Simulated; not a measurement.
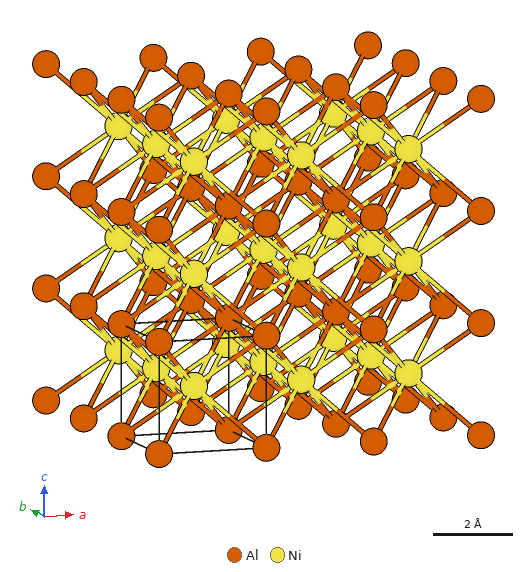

Solid AlNi (set up in Pm-3m), before the relaxation. The picture is a ball-and-stick view of the cell of the calculation, repeated 3 × 3 × 3 with one cell outlined, seen slightly off an axis.

Computed with DFT PBE, scalar-relativistic, plane waves, PAW.

Input file:
```yaml
crystal:
  lattice:
    - [2.881, 0.0, 0.0]
    - [0.0, 2.881, 0.0]
    - [0.0, 0.0, 2.881]
  atoms:
    - { symbol: Al, position: [0.0, 0.0, 0.0] }
    - { symbol: Ni, position: [0.5, 0.5, 0.5] }
basis:
  ecutwfc: 420
kpoints:
  mp_grid: { grid: [14, 14, 14] }
hamiltonian:
  xc: pbe
scf:
  occupations: { method: gaussian, width: 0.1 }
output:
  forces: true
  stress: true
  eigenvalues: true
relax:
  adjacent_minimum: "off"
  f_tol: 0.005
  max_steps: 80
  cell: { stress_tol: 0.05 }
```

Run as
```bash
dft run input.yaml --threads 2 --pin off --max-ram 5120MiB --backend cpu --events-out ev --progress --plain --runs-dir out
```

### What does the optimiser find from here?

After 2 accepted moves (3 points after the start) the energy has fallen by 1.9 meV per cell of the calculation. All forces vanish by symmetry, so only the cell relaxes. The pressure goes from 2.08 to 0.02 GPa. The SCF was repeated once at an unchanged geometry on a basis and grid sized afresh for the cell, which shifted the energy by 0.1 meV per cell of the calculation at most. The atoms keep their places relative to the cell (all moves are under 0.005 Å). The volume changes by +1.3 %, with a = b = c 2.881 → 2.893 Å (+0.4 %). Some distances before and after: Al1–Ni2 2.495 → 2.505 Å. The space group stays Pm-3m (No. 221).
